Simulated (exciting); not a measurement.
# Energy of Hg along an even scaling of the cell

System: Hg (C2/m, 1 atom in the cell).
Method: Kohn-Sham DFT of a periodic cell, PBEsol, all-electron LAPW+lo, shipped species files, no spin polarisation (exciting sodium).

The 7 runs differ only in the geometry, by an even scaling of the cell at fixed fractional positions. The structure derives from a Materials Project entry.

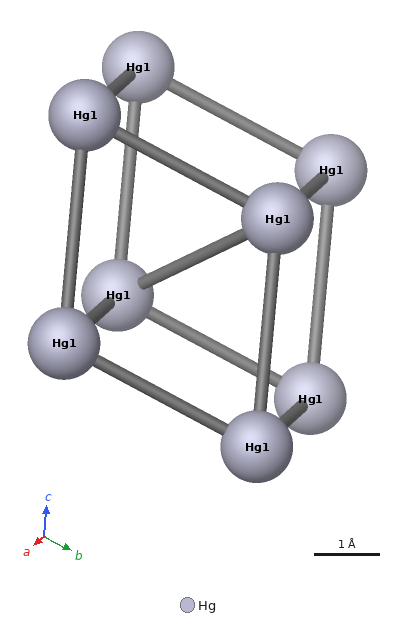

Figure 1. The structure of run 4 (ball-and-stick view of the cell of the calculation, seen slightly off an axis; atoms are numbered from 1 in the order of the input). An atom can appear more than once, as a periodic image.

### Input of run 4
```
<input>
  <title>Hg</title>
  <structure speciespath="./" tshift="false">
    <crystal scale="1">
      <basevect>4.014380151925 -5.050448963665 0.000000000000</basevect>
      <basevect>4.014380151925 5.050448963665 0.000000000000</basevect>
      <basevect>-3.997014173741 0.000000000000 5.465464016042</basevect>
    </crystal>
    <species speciesfile="Hg.xml" rmt="2.3">
      <atom coord="0.000000000000 0.000000000000 0.000000000000"/>
    </species>
  </structure>
  <groundstate do="fromscratch" ngridk="9 9 9" rgkmax="9" gmaxvr="14" lmaxapw="10" lmaxmat="10" lmaxvr="8" xctype="GGA_PBE_SOL" stype="Fermi Dirac" swidth="0.00183747" nempty="8" ValenceRelativity="iora*" epsengy="1e-05" epspot="1e-05" maxscl="60" tforce="true" outputlevel="normal"/>
</input>
```

Command:
```bash
OMP_NUM_THREADS=1 exciting_smp
```

Run 5 has the same physical settings and fractional positions; its lattice vectors (Å) are:
```
   2.138387   -2.690282    0.000000
   2.138387    2.690282    0.000000
  -2.129137    0.000000    2.911353
```

### Results, with one run withheld

```csv
run,volume per atom (Å³),"free energy per atom, from the lowest run given (meV)"
1,30.870,0.00
2,31.527,13.90
3,32.184,27.66
4,32.840,40.58
5,33.497,?
6,34.154,65.43
7,34.811,77.08
```

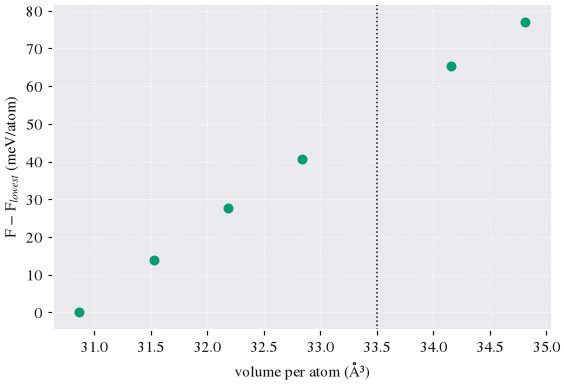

Figure 2. Free energy per atom of the runs given; the dotted line marks run 5.

Fit the runs given and predict run 5.

A cubic polynomial in V^(−2/3) (the Birch–Murnaghan form), fitted to the 6 runs given, misses them by at most 0.11 meV per atom. With x = V^(−2/3) − 0.09783 Å⁻², it reads F = 37.504 − 9907.9 x − 10715 x² + 3.1685e+06 x³ (meV per atom). At run 5 it gives 53.27 meV per atom, and the run itself gives 53.25. The fit has no minimum inside this range.

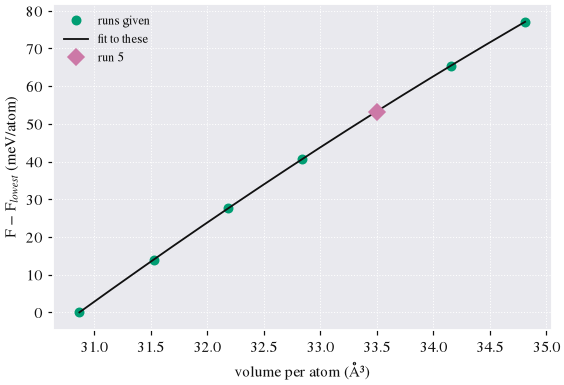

Figure 3. The fit and the withheld run.

### Some lines of the output (run 5)
```
[...]
 Total energy                               :    -19656.45064427
 Fermi energy                               :         0.13798587
 DOS at Fermi energy (states/Ha/cell)       :         8.22640244
 Absolute change in total energy   (target) :  0.131945E-02  ( 0.100000E-04)
 Total energy                               :    -19656.45042716
 DOS at Fermi energy (states/Ha/cell)       :         8.22638329
 Absolute change in total energy   (target) :  0.217109E-03  ( 0.100000E-04)
 Total energy                               :    -19656.45041846
 DOS at Fermi energy (states/Ha/cell)       :         8.22638219
 Absolute change in total energy   (target) :  0.870268E-05  ( 0.100000E-04)
 Total energy                               :    -19656.45041830
 Absolute change in total energy   (target) :  0.157997E-06  ( 0.100000E-04)
 Total energy                               :    -19656.45041832
 DOS at Fermi energy (states/Ha/cell)       :         8.22638210
```

Notes: Spin–orbit coupling is left out, which matters for Hg.

Wall times: PBEsol equation of state (6 runs), 92 s to 1.9 min each; PBEsol single point, 1.8 min. They ran on one thread of Arm Neoverse V2. Each time covers all that its run computed. The hosts were shared, so the times are rough.
